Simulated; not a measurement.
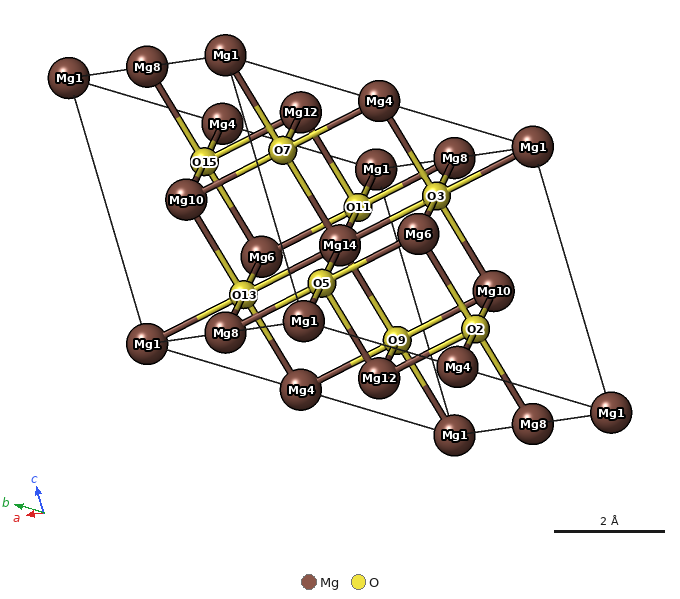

**Figure 1.** The structure as given in the input (ball-and-stick view of the cell of the calculation, seen at an oblique angle; atoms are numbered from 1 in the order of the input). Near neighbours in the crystal (not all of them lie inside the picture): Mg has 6 O at 2.07 Å; O has 5 Mg at 2.07 Å; O has 6 Mg at 2.07 Å.

# Run report: Mg7O8 (charge −2), molecular dynamics (part 1 of 3)

- system: Mg7O8 (defect cell, 15 atoms in the cell, total charge −2)
- method: DFT PBE, scalar-relativistic, plane waves, PAW, no spin polarisation

The structure derives from an entry of the Crystallography Open Database. It belongs to a series of runs on one base structure; here: dynamics from the start. Figures and captions count atoms from 1; the log counts them from 0 in places.

**Input**
```yaml
accuracy: low
crystal:
  lattice:
    - [0.0, 4.133, 4.133]
    - [4.133, 0.0, 4.133]
    - [4.133, 4.133, 0.0]
  atoms:
    - { symbol: Mg, position: [0.0, 0.0, 0.0] }
    - { symbol: O, position: [0.25, 0.25, 0.25] }
    - { symbol: O, position: [0.25, 0.25, 0.75] }
    - { symbol: Mg, position: [0.0, 0.5, 0.0] }
    - { symbol: O, position: [0.25, 0.75, 0.25] }
    - { symbol: Mg, position: [0.0, 0.5, 0.5] }
    - { symbol: O, position: [0.25, 0.75, 0.75] }
    - { symbol: Mg, position: [0.5, 0.0, 0.0] }
    - { symbol: O, position: [0.75, 0.25, 0.25] }
    - { symbol: Mg, position: [0.5, 0.0, 0.5] }
    - { symbol: O, position: [0.75, 0.25, 0.75] }
    - { symbol: Mg, position: [0.5, 0.5, 0.0] }
    - { symbol: O, position: [0.75, 0.75, 0.25] }
    - { symbol: Mg, position: [0.5, 0.5, 0.5] }
    - { symbol: O, position: [0.75, 0.75, 0.75] }
total_charge: -2
basis:
  ecutwfc: 420.0
kpoints:
  mp_grid: { grid: [2, 2, 2] }
hamiltonian:
  xc: pbe
scf:
  occupations: { method: fermi_dirac, width: 0.05 }
  lower_state_search: "off"
md:
  timestep: 1.5
  n_steps: 190
  ensemble: nvt_langevin
  temperature: 900.0
  initial_velocities: maxwell_boltzmann
  seed: 772008
  friction: 0.005
```

Run on 1 thread of Arm Neoverse V2, 24 GiB of memory available, shared host.

Command:
```bash
dft run input.yaml --threads 1 --pin off --max-ram 3072MiB --backend cpu --events-out ev --progress --plain --runs-dir out
```

**What the program printed**
```
Warning: md: disabling space-group detection — thermal motion breaks the input geometry's symmetry, so no spatial operation reduces the k-mesh or symmetrises the density; time reversal is kept, so that k and −k are solved as one point where they differ and the mesh holds both, and exact exchange and, on two spinor components, a DFT+U term hold to it where the run has them: on two components no moment then forms, and a state that bears one, which a typed moment (crystal.atoms[].spin; refused beside efield: under a hybrid functional) reaches, can lie lower, under hf by electronvolts; crystal.symmetry.detect: false (a key that needs symmetry detection or time reversal refuses this as the deck is read) with time_reversal: false beside it drops time reversal too
Engine: dft, aarch64-unknown-linux-gnu
Pseudopotentials: kind: paw
Pseudopotential: Mg, paw, valence charge 10, recommended cutoff 420 eV (normal), Mg.paw
Pseudopotential: O, paw, valence charge 6, recommended cutoff 420 eV (normal), O.paw
Functional definition: PBE
  parameter kappa = 0.804
  parameter beta = 0.06672455060314922
  exchange = pbe_x(kappa = kappa, mu = beta*pi^2/3)
  correlation = pbe_c(beta = beta)
Crystal: 15 atoms, lattice volume = 141.197 Å³
Basis set: ecut = 420 eV, 2733 PW (Γ), exchange–correlation on 80×80×80 points (8 copies of the dense FFT grid, shifted against one another)
Bands: 75, of which v1, the nominal top of the filled ones, is band 60 counted from 1 (59 counted from 0)
Symmetry: 1 space group operations
k-points: 8
Non-local potential: Mg, projectors of the file, l = 0: 3, l = 1: 2, l = 2: 1
Non-local potential: O, projectors of the file, l = 0: 2, l = 1: 2, l = 2: 1
PAW form: soft (Blöchl's): semilocal exchange-correlation on the pseudo side does not see the compensation charge
PAW one-centre angular grid: Mg, 110 points (default); XC on 64 Gauss nodes
PAW one-centre angular grid: O, 110 points (default); XC on 64 Gauss nodes
Initial density: superposition of atomic densities (neutral atoms scaled as one to the charged cell's electrons: chi_scale 0, normalization atom), corrected by the library's trained network
Initial wavefunctions: pseudopotential atomic-orbital guess
Functional: x = pbe(κ = 0.804, μ = 0.2195149727645171), c = pbe(β = 0.06672455060314922)
SCF iter   1: F=—  HF=-18006.289372 eV  |F-HF|=—  |Δ(HF+E_count)|=         —  Δρ=5.33e-2  dr2=2.81e0  ethr=1.77e-3  ⟨swp⟩=6.4  Hψ=2622  notcnv=0  defer=6
preconditioner: auto → Resta (q_TF=auto, 2.655 Å⁻¹)  ε∞=3.3  [insulator: Δε(μ)=5.343 eV  Ē_g=16.435 eV  σ=0.050 eV  W_gap=1.00  n_scr=58 (ndim 8)  ℏωp=25.0 eV  f_vac=0.016  D(μ)=0.00/eV (n_scr^D=0)  ε∞_Penn≈3.3]
SCF iter   2: F=—  HF=-18005.242537 eV  |F-HF|=—  |Δ(HF+E_count)|=    1.05e0  Δρ=2.60e-2  dr2=7.26e-1  ethr=1.77e-3  ⟨swp⟩=2.0  Hψ=1061  notcnv=0  defer=59
SCF iter   3: F=—  HF=-18004.935442 eV  |F-HF|=—  |Δ(HF+E_count)|=   3.07e-1  Δρ=8.99e-3  dr2=1.35e-1  ethr=6.05e-4  ⟨swp⟩=2.6  Hψ=1008  notcnv=0  defer=59
SCF iter   4: F=—  HF=-18004.891681 eV  |F-HF|=—  |Δ(HF+E_count)|=   4.38e-2  Δρ=2.49e-3  dr2=8.27e-3  ethr=1.12e-4  ⟨swp⟩=2.0  Hψ=858  notcnv=0  defer=59
SCF iter   5: F=—  HF=-18004.890216 eV  |F-HF|=—  |Δ(HF+E_count)|=   1.46e-3  Δρ=7.23e-4  dr2=7.43e-4  ethr=6.90e-6  ⟨swp⟩=2.0  Hψ=888  notcnv=0  defer=59
SCF iter   6: F=—  HF=-18004.890416 eV  |F-HF|=—  |Δ(HF+E_count)|=   2.00e-4  Δρ=2.79e-4  dr2=7.66e-5  ethr=6.19e-7  ⟨swp⟩=2.0  Hψ=777  notcnv=0  defer=59
SCF iter   7: F=—  HF=-18004.890373 eV  |F-HF|=—  |Δ(HF+E_count)|=   4.31e-5  Δρ=7.79e-5  dr2=8.69e-6  ethr=6.38e-8  ⟨swp⟩=2.0  Hψ=809  notcnv=0  defer=59
SCF iter   8: F=—  HF=-18004.890386 eV  |F-HF|=—  |Δ(HF+E_count)|=   1.31e-5  Δρ=2.05e-5  dr2=5.12e-7  ethr=7.24e-9  ⟨swp⟩=2.0  Hψ=801  notcnv=0  defer=59
SCF iter   9: F=—  HF=-18004.890387 eV  |F-HF|=—  |Δ(HF+E_count)|=   6.92e-7  Δρ=4.87e-6  dr2=2.23e-8  ethr=4.27e-10  ⟨swp⟩=2.0  Hψ=973  notcnv=0  defer=59
SCF iter  10: F=-18004.890387 eV  HF=-18004.890387 eV  |F-HF|=2.23e-9  |Δ(HF+E_count)|=   3.22e-8  Δρ=1.57e-6  dr2=2.48e-9  ethr=1.25e-11  ⟨swp⟩=4.0  Hψ=1865  notcnv=0
SCF 1 converged in 10 iterations: F = -18004.890387 eV  dr2 = 2.48e-9
  greatest PAW one-centre occupation: 1.000 electrons in one spin orbital (limit 2), on the Mg atom at site 11 (counted from 0), in its partial waves of l = 0
md step     0: t =     0.00 fs  T =   840.0 K  F+E_penalty+E_count = -18004.89038673 eV  E_kin = 1.628676 eV  (10 SCF iters)
Initial density: handed on by an earlier stage of this run
Initial wavefunctions: those handed on with the density
iter 1 solved again at ethr=4.00e-6 eV; its pass at ethr=3.10e-3 eV (dr2=4.80e-3 eV) is discarded
SCF iter   1: F=—  HF=-18004.859367 eV  |F-HF|=—  |Δ(HF+E_count)|=         —  Δρ=2.46e-3  dr2=4.84e-3  ethr=4.00e-6  ⟨swp⟩=3.6  Hψ=2969  notcnv=0  defer=1
preconditioner: auto → Resta (q_TF=auto, 2.655 Å⁻¹)  ε∞=3.4  [insulator: Δε(μ)=4.882 eV  Ē_g=16.256 eV  σ=0.050 eV  W_gap=1.00  n_scr=58 (ndim 8)  ℏωp=25.0 eV  f_vac=0.011  D(μ)=0.00/eV (n_scr^D=0)  ε∞_Penn≈3.4]
SCF iter   2: F=—  HF=-18004.859040 eV  |F-HF|=—  |Δ(HF+E_count)|=   3.27e-4  Δρ=1.35e-3  dr2=1.59e-3  ethr=4.00e-6  ⟨swp⟩=1.0  Hψ=612  notcnv=0  defer=1
SCF iter   3: F=—  HF=-18004.859032 eV  |F-HF|=—  |Δ(HF+E_count)|=   8.11e-6  Δρ=3.79e-4  dr2=1.49e-4  ethr=1.33e-6  ⟨swp⟩=2.0  Hψ=788  notcnv=0  defer=1
SCF iter   4: F=—  HF=-18004.859007 eV  |F-HF|=—  |Δ(HF+E_count)|=   2.49e-5  Δρ=9.14e-5  dr2=9.39e-6  ethr=1.24e-7  ⟨swp⟩=2.0  Hψ=827  notcnv=0  defer=1
SCF iter   5: F=—  HF=-18004.858969 eV  |F-HF|=—  |Δ(HF+E_count)|=   3.75e-5  Δρ=2.87e-5  dr2=9.13e-7  ethr=7.82e-9  ⟨swp⟩=2.0  Hψ=837  notcnv=0  defer=1
SCF iter   6: F=—  HF=-18004.858969 eV  |F-HF|=—  |Δ(HF+E_count)|=   9.53e-8  Δρ=1.06e-5  dr2=1.17e-7  ethr=7.61e-10  ⟨swp⟩=2.0  Hψ=823  notcnv=0  defer=1
SCF iter   7: F=-18004.858969 eV  HF=-18004.858969 eV  |F-HF|=1.09e-10  |Δ(HF+E_count)|=   1.48e-8  Δρ=3.26e-6  dr2=1.13e-8  ethr=1.25e-11  ⟨swp⟩=3.0  Hψ=2414  notcnv=0
SCF 2 converged in 7 iterations: F = -18004.858969 eV  dr2 = 1.13e-8
md step     1: t =     1.50 fs  T =   863.8 K  F+E_penalty+E_count = -18004.85896914 eV  E_kin = 1.674864 eV  (7 SCF iters)
[... from here on the SCF iterations and repeated set-up lines of each step are left out, up to the last step ...]
md step     2: t =     3.00 fs  T =   830.9 K  F+E_penalty+E_count = -18004.79759416 eV  E_kin = 1.611076 eV  (7 SCF iters)
md step     3: t =     4.50 fs  T =   733.0 K  F+E_penalty+E_count = -18004.71188430 eV  E_kin = 1.421179 eV  (7 SCF iters)
md step     4: t =     6.00 fs  T =   669.1 K  F+E_penalty+E_count = -18004.60758633 eV  E_kin = 1.297309 eV  (7 SCF iters)
md step     5: t =     7.50 fs  T =   604.4 K  F+E_penalty+E_count = -18004.48442213 eV  E_kin = 1.171943 eV  (5 SCF iters)
md step     6: t =     9.00 fs  T =   566.7 K  F+E_penalty+E_count = -18004.34377139 eV  E_kin = 1.098867 eV  (5 SCF iters)
md step     7: t =    10.50 fs  T =   492.0 K  F+E_penalty+E_count = -18004.19546569 eV  E_kin = 0.953851 eV  (5 SCF iters)
md step     8: t =    12.00 fs  T =   439.2 K  F+E_penalty+E_count = -18004.04654880 eV  E_kin = 0.851518 eV  (5 SCF iters)
md step     9: t =    13.50 fs  T =   340.0 K  F+E_penalty+E_count = -18003.90786090 eV  E_kin = 0.659256 eV  (5 SCF iters)
md step    10: t =    15.00 fs  T =   296.3 K  F+E_penalty+E_count = -18003.79822842 eV  E_kin = 0.574469 eV  (7 SCF iters)
md step    11: t =    16.50 fs  T =   260.4 K  F+E_penalty+E_count = -18003.71844370 eV  E_kin = 0.504874 eV  (5 SCF iters)
md step    12: t =    18.00 fs  T =   271.1 K  F+E_penalty+E_count = -18003.66514187 eV  E_kin = 0.525550 eV  (5 SCF iters)
md step    13: t =    19.50 fs  T =   271.2 K  F+E_penalty+E_count = -18003.64317845 eV  E_kin = 0.525871 eV  (6 SCF iters)
md step    14: t =    21.00 fs  T =   259.7 K  F+E_penalty+E_count = -18003.64866778 eV  E_kin = 0.503464 eV  (5 SCF iters)
md step    15: t =    22.50 fs  T =   268.2 K  F+E_penalty+E_count = -18003.68045390 eV  E_kin = 0.519924 eV  (5 SCF iters)
md step    16: t =    24.00 fs  T =   305.2 K  F+E_penalty+E_count = -18003.73805903 eV  E_kin = 0.591795 eV  (5 SCF iters)
md step    17: t =    25.50 fs  T =   346.2 K  F+E_penalty+E_count = -18003.81651474 eV  E_kin = 0.671332 eV  (5 SCF iters)
md step    18: t =    27.00 fs  T =   396.0 K  F+E_penalty+E_count = -18003.90558581 eV  E_kin = 0.767891 eV  (5 SCF iters)
md step    19: t =    28.50 fs  T =   455.4 K  F+E_penalty+E_count = -18003.99736042 eV  E_kin = 0.882925 eV  (5 SCF iters)
md step    20: t =    30.00 fs  T =   517.0 K  F+E_penalty+E_count = -18004.09613862 eV  E_kin = 1.002412 eV  (7 SCF iters)
md step    21: t =    31.50 fs  T =   605.1 K  F+E_penalty+E_count = -18004.19856617 eV  E_kin = 1.173192 eV  (5 SCF iters)
md step    22: t =    33.00 fs  T =   668.2 K  F+E_penalty+E_count = -18004.29525596 eV  E_kin = 1.295488 eV  (5 SCF iters)
md step    23: t =    34.50 fs  T =   713.9 K  F+E_penalty+E_count = -18004.37730100 eV  E_kin = 1.384232 eV  (5 SCF iters)
md step    24: t =    36.00 fs  T =   814.9 K  F+E_penalty+E_count = -18004.44044326 eV  E_kin = 1.579995 eV  (6 SCF iters)
md step    25: t =    37.50 fs  T =   845.8 K  F+E_penalty+E_count = -18004.48079700 eV  E_kin = 1.639953 eV  (5 SCF iters)
md step    26: t =    39.00 fs  T =   793.3 K  F+E_penalty+E_count = -18004.49048698 eV  E_kin = 1.538048 eV  (5 SCF iters)
md step    27: t =    40.50 fs  T =   807.3 K  F+E_penalty+E_count = -18004.47447831 eV  E_kin = 1.565184 eV  (5 SCF iters)
md step    28: t =    42.00 fs  T =   807.5 K  F+E_penalty+E_count = -18004.43625436 eV  E_kin = 1.565687 eV  (6 SCF iters)
md step    29: t =    43.50 fs  T =   766.4 K  F+E_penalty+E_count = -18004.37391844 eV  E_kin = 1.485884 eV  (5 SCF iters)
md step    30: t =    45.00 fs  T =   811.4 K  F+E_penalty+E_count = -18004.29599782 eV  E_kin = 1.573135 eV  (7 SCF iters)
md step    31: t =    46.50 fs  T =   762.8 K  F+E_penalty+E_count = -18004.20659140 eV  E_kin = 1.478975 eV  (5 SCF iters)
md step    32: t =    48.00 fs  T =   659.5 K  F+E_penalty+E_count = -18004.10881514 eV  E_kin = 1.278766 eV  (5 SCF iters)
md step    33: t =    49.50 fs  T =   605.5 K  F+E_penalty+E_count = -18004.01091386 eV  E_kin = 1.174082 eV  (5 SCF iters)
md step    34: t =    51.00 fs  T =   570.9 K  F+E_penalty+E_count = -18003.91893782 eV  E_kin = 1.106938 eV  (5 SCF iters)
md step    35: t =    52.50 fs  T =   565.1 K  F+E_penalty+E_count = -18003.83090159 eV  E_kin = 1.095699 eV  (5 SCF iters)
md step    36: t =    54.00 fs  T =   540.8 K  F+E_penalty+E_count = -18003.75225841 eV  E_kin = 1.048549 eV  (5 SCF iters)
md step    37: t =    55.50 fs  T =   503.9 K  F+E_penalty+E_count = -18003.69419834 eV  E_kin = 0.976940 eV  (5 SCF iters)
md step    38: t =    57.00 fs  T =   484.7 K  F+E_penalty+E_count = -18003.65120914 eV  E_kin = 0.939711 eV  (5 SCF iters)
md step    39: t =    58.50 fs  T =   507.4 K  F+E_penalty+E_count = -18003.62591741 eV  E_kin = 0.983725 eV  (5 SCF iters)
md step    40: t =    60.00 fs  T =   510.1 K  F+E_penalty+E_count = -18003.61748937 eV  E_kin = 0.989099 eV  (7 SCF iters)
md step    41: t =    61.50 fs  T =   528.3 K  F+E_penalty+E_count = -18003.61697828 eV  E_kin = 1.024395 eV  (5 SCF iters)
md step    42: t =    63.00 fs  T =   547.7 K  F+E_penalty+E_count = -18003.61993199 eV  E_kin = 1.061954 eV  (5 SCF iters)
md step    43: t =    64.50 fs  T =   583.9 K  F+E_penalty+E_count = -18003.62819346 eV  E_kin = 1.132070 eV  (5 SCF iters)
md step    44: t =    66.00 fs  T =   609.1 K  F+E_penalty+E_count = -18003.63848778 eV  E_kin = 1.181065 eV  (5 SCF iters)
md step    45: t =    67.50 fs  T =   648.5 K  F+E_penalty+E_count = -18003.64634869 eV  E_kin = 1.257426 eV  (5 SCF iters)
md step    46: t =    69.00 fs  T =   654.9 K  F+E_penalty+E_count = -18003.65927520 eV  E_kin = 1.269835 eV  (5 SCF iters)
md step    47: t =    70.50 fs  T =   686.1 K  F+E_penalty+E_count = -18003.67627296 eV  E_kin = 1.330355 eV  (6 SCF iters)
md step    48: t =    72.00 fs  T =   642.2 K  F+E_penalty+E_count = -18003.69265171 eV  E_kin = 1.245135 eV  (5 SCF iters)
md step    49: t =    73.50 fs  T =   667.8 K  F+E_penalty+E_count = -18003.70570233 eV  E_kin = 1.294875 eV  (5 SCF iters)
md step    50: t =    75.00 fs  T =   681.9 K  F+E_penalty+E_count = -18003.71746497 eV  E_kin = 1.322086 eV  (7 SCF iters)
md step    51: t =    76.50 fs  T =   691.8 K  F+E_penalty+E_count = -18003.73630471 eV  E_kin = 1.341263 eV  (5 SCF iters)
md step    52: t =    78.00 fs  T =   758.9 K  F+E_penalty+E_count = -18003.76329237 eV  E_kin = 1.471369 eV  (5 SCF iters)
md step    53: t =    79.50 fs  T =   741.4 K  F+E_penalty+E_count = -18003.79957178 eV  E_kin = 1.437571 eV  (5 SCF iters)
md step    54: t =    81.00 fs  T =   783.5 K  F+E_penalty+E_count = -18003.84914957 eV  E_kin = 1.519059 eV  (5 SCF iters)
md step    55: t =    82.50 fs  T =   804.7 K  F+E_penalty+E_count = -18003.90561148 eV  E_kin = 1.560303 eV  (5 SCF iters)
md step    56: t =    84.00 fs  T =   826.4 K  F+E_penalty+E_count = -18003.95533374 eV  E_kin = 1.602263 eV  (6 SCF iters)
md step    57: t =    85.50 fs  T =   825.3 K  F+E_penalty+E_count = -18003.98479630 eV  E_kin = 1.600206 eV  (5 SCF iters)
md step    58: t =    87.00 fs  T =   814.0 K  F+E_penalty+E_count = -18003.99587652 eV  E_kin = 1.578181 eV  (6 SCF iters)
md step    59: t =    88.50 fs  T =   810.4 K  F+E_penalty+E_count = -18003.99828386 eV  E_kin = 1.571199 eV  (5 SCF iters)
md step    60: t =    90.00 fs  T =   781.4 K  F+E_penalty+E_count = -18003.99232679 eV  E_kin = 1.515018 eV  (7 SCF iters)
md step    61: t =    91.50 fs  T =   835.5 K  F+E_penalty+E_count = -18003.97268908 eV  E_kin = 1.619864 eV  (5 SCF iters)
md step    62: t =    93.00 fs  T =   799.9 K  F+E_penalty+E_count = -18003.93361649 eV  E_kin = 1.551000 eV  (5 SCF iters)
md step    63: t =    94.50 fs  T =   766.2 K  F+E_penalty+E_count = -18003.87795272 eV  E_kin = 1.485620 eV  (5 SCF iters)
md step    64: t =    96.00 fs  T =   674.7 K  F+E_penalty+E_count = -18003.81416176 eV  E_kin = 1.308164 eV  (5 SCF iters)
md step    65: t =    97.50 fs  T =   633.0 K  F+E_penalty+E_count = -18003.75689578 eV  E_kin = 1.227341 eV  (5 SCF iters)
md step    66: t =    99.00 fs  T =   633.3 K  F+E_penalty+E_count = -18003.70971481 eV  E_kin = 1.227924 eV  (6 SCF iters)
md step    67: t =   100.50 fs  T =   632.7 K  F+E_penalty+E_count = -18003.66500199 eV  E_kin = 1.226801 eV  (5 SCF iters)
md step    68: t =   102.00 fs  T =   616.4 K  F+E_penalty+E_count = -18003.62360538 eV  E_kin = 1.195061 eV  (5 SCF iters)
md step    69: t =   103.50 fs  T =   548.2 K  F+E_penalty+E_count = -18003.58114873 eV  E_kin = 1.062926 eV  (5 SCF iters)
md step    70: t =   105.00 fs  T =   576.7 K  F+E_penalty+E_count = -18003.53449949 eV  E_kin = 1.118187 eV  (7 SCF iters)
md step    71: t =   106.50 fs  T =   572.0 K  F+E_penalty+E_count = -18003.49144169 eV  E_kin = 1.109027 eV  (5 SCF iters)
md step    72: t =   108.00 fs  T =   533.6 K  F+E_penalty+E_count = -18003.45242466 eV  E_kin = 1.034581 eV  (5 SCF iters)
md step    73: t =   109.50 fs  T =   501.7 K  F+E_penalty+E_count = -18003.42264195 eV  E_kin = 0.972835 eV  (5 SCF iters)
md step    74: t =   111.00 fs  T =   499.5 K  F+E_penalty+E_count = -18003.41168563 eV  E_kin = 0.968466 eV  (5 SCF iters)
md step    75: t =   112.50 fs  T =   486.5 K  F+E_penalty+E_count = -18003.41828389 eV  E_kin = 0.943338 eV  (5 SCF iters)
md step    76: t =   114.00 fs  T =   493.3 K  F+E_penalty+E_count = -18003.44378639 eV  E_kin = 0.956424 eV  (5 SCF iters)
md step    77: t =   115.50 fs  T =   489.2 K  F+E_penalty+E_count = -18003.48848631 eV  E_kin = 0.948510 eV  (5 SCF iters)
SCF 190 converged in 5 iterations: F = -18003.502132 eV  dr2 = 8.83e-9
md step   189: t =   283.50 fs  T =   605.6 K  F+E_penalty+E_count = -18003.50213195 eV  E_kin = 1.174284 eV  (5 SCF iters)
iter 1 solved again at ethr=2.87e-6 eV; its pass at ethr=3.10e-3 eV (dr2=3.44e-3 eV) is discarded
SCF iter   1: F=—  HF=-18003.473368 eV  |F-HF|=—  |Δ(HF+E_count)|=         —  Δρ=2.16e-3  dr2=3.32e-3  ethr=2.87e-6  ⟨swp⟩=2.6  Hψ=2998  notcnv=0
preconditioner: auto → Resta (q_TF=auto, 2.655 Å⁻¹)  ε∞=3.4  [insulator: Δε(μ)=4.510 eV  Ē_g=16.119 eV  σ=0.050 eV  W_gap=1.00  n_scr=58 (ndim 8)  ℏωp=25.0 eV  f_vac=0.013  D(μ)=0.00/eV (n_scr^D=0)  ε∞_Penn≈3.4]
SCF iter   2: F=—  HF=-18003.473295 eV  |F-HF|=—  |Δ(HF+E_count)|=   7.29e-5  Δρ=1.10e-3  dr2=8.92e-4  ethr=2.77e-6  ⟨swp⟩=2.2  Hψ=844  notcnv=0
SCF iter   3: F=—  HF=-18003.473392 eV  |F-HF|=—  |Δ(HF+E_count)|=   9.71e-5  Δρ=4.17e-4  dr2=1.71e-4  ethr=7.43e-7  ⟨swp⟩=2.0  Hψ=790  notcnv=0
SCF iter   4: F=—  HF=-18003.473374 eV  |F-HF|=—  |Δ(HF+E_count)|=   1.76e-5  Δρ=6.88e-5  dr2=6.26e-6  ethr=1.42e-7  ⟨swp⟩=2.0  Hψ=855  notcnv=0
SCF iter   5: F=—  HF=-18003.473388 eV  |F-HF|=—  |Δ(HF+E_count)|=   1.35e-5  Δρ=3.48e-5  dr2=1.31e-6  ethr=5.22e-9  ⟨swp⟩=2.0  Hψ=854  notcnv=0
SCF iter   6: F=—  HF=-18003.473387 eV  |F-HF|=—  |Δ(HF+E_count)|=   2.36e-7  Δρ=8.40e-6  dr2=9.35e-8  ethr=1.09e-9  ⟨swp⟩=2.0  Hψ=817  notcnv=0
SCF iter   7: F=-18003.473387 eV  HF=-18003.473387 eV  |F-HF|=7.10e-9  |Δ(HF+E_count)|=   4.01e-9  Δρ=2.96e-6  dr2=1.17e-8  ethr=1.25e-11  ⟨swp⟩=4.9  Hψ=2138  notcnv=0
SCF 191 converged in 7 iterations: F = -18003.473387 eV  dr2 = 1.17e-8
md step   190: t =   285.00 fs  T =   585.8 K  F+E_penalty+E_count = -18003.47338740 eV  E_kin = 1.135826 eV  (7 SCF iters)
```

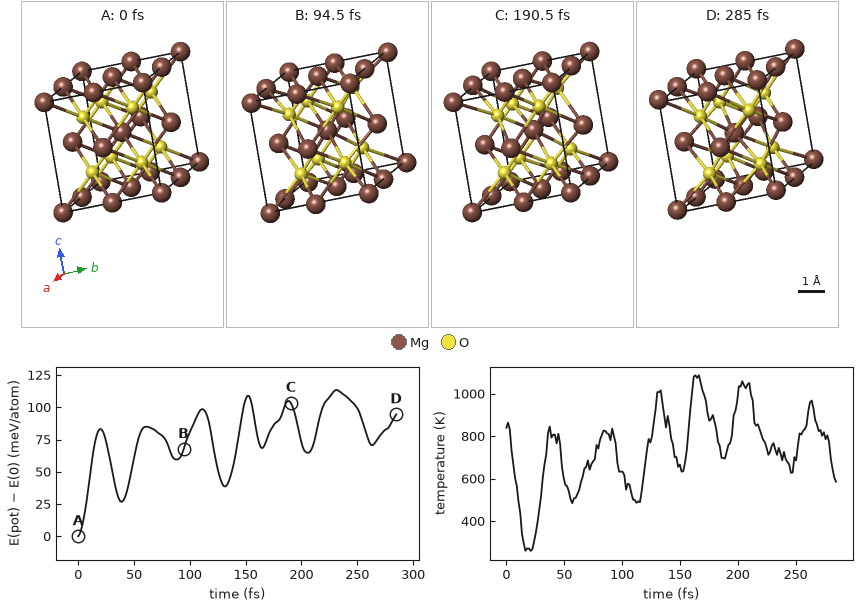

**Figure 2.** Frames of the molecular dynamics (ball-and-stick, reduced simulation cell, seen slightly off an axis) above the curves, on which the letters mark them. The trajectory kept here has 191 frames over 285 fs. The temperature starts at 840 K, ranges from 260 to 1087 K and averages 824 K over the second half. The potential energy ends 94.5 meV/atom above its first value. With the common drift removed, the root-mean-square displacement is 0.14 Å.

Time and hardware: the PBE dynamics run behind this (15 atoms in its input) took 8.4 min on one thread of Arm Neoverse V2. The machine was shared, so the time is rough. The program was a development build.
